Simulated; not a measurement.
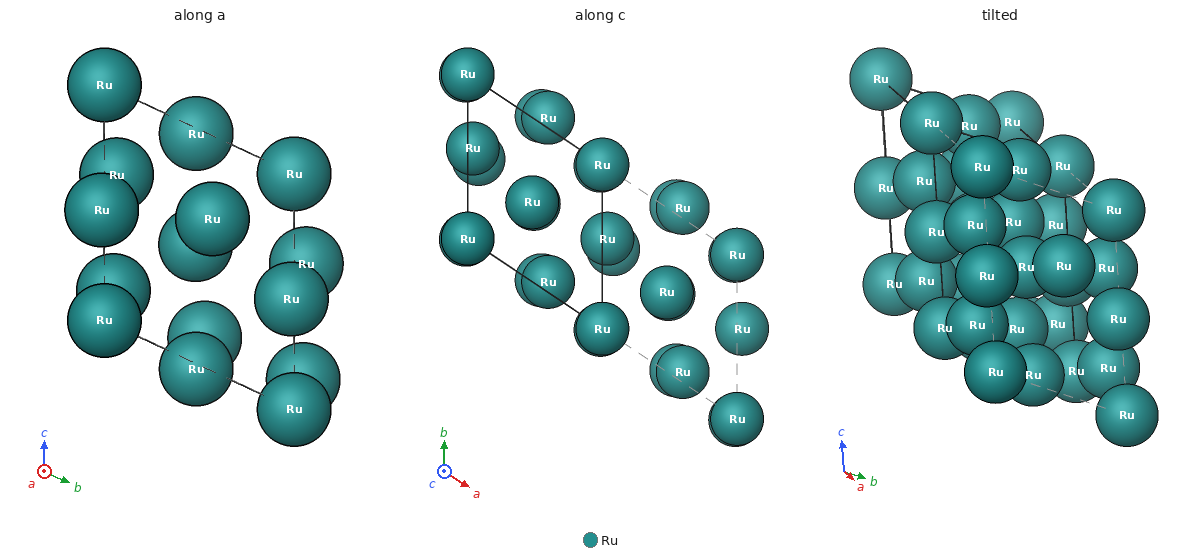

Drawn in the spheres-only manner and seen along the a axis, along the c axis and slightly off an axis. Shown are 2×1×1 repeats of the unit cell, one of them outlined in solid lines. Cell: a = 4.890 Å, b = 4.951 Å, c = 5.110 Å, α = 104.47°, β = 104.57°, γ = 117.29°.

The element is ruthenium. Symmetry: P1 (translations only). It is a distorted form of a primitive hexagonal structure, space group P6_3/mmc (No. 194) within 0.45 Å: hexagonal close-packed (Mg type). The cell holds eight atoms.

Starting structure: a structure as deposited in the Crystallography Open Database. The cell was then strained or its atoms displaced on purpose. It was set up as input for a calculation with the program.

Timing: the PBEsol single point behind this (8 atoms in its input) lasted 9.3 s of wall time on one thread of AMD EPYC 9R45 (Zen 5), with a peak memory of 0.41 GiB. The host was shared, and the program was a development build.
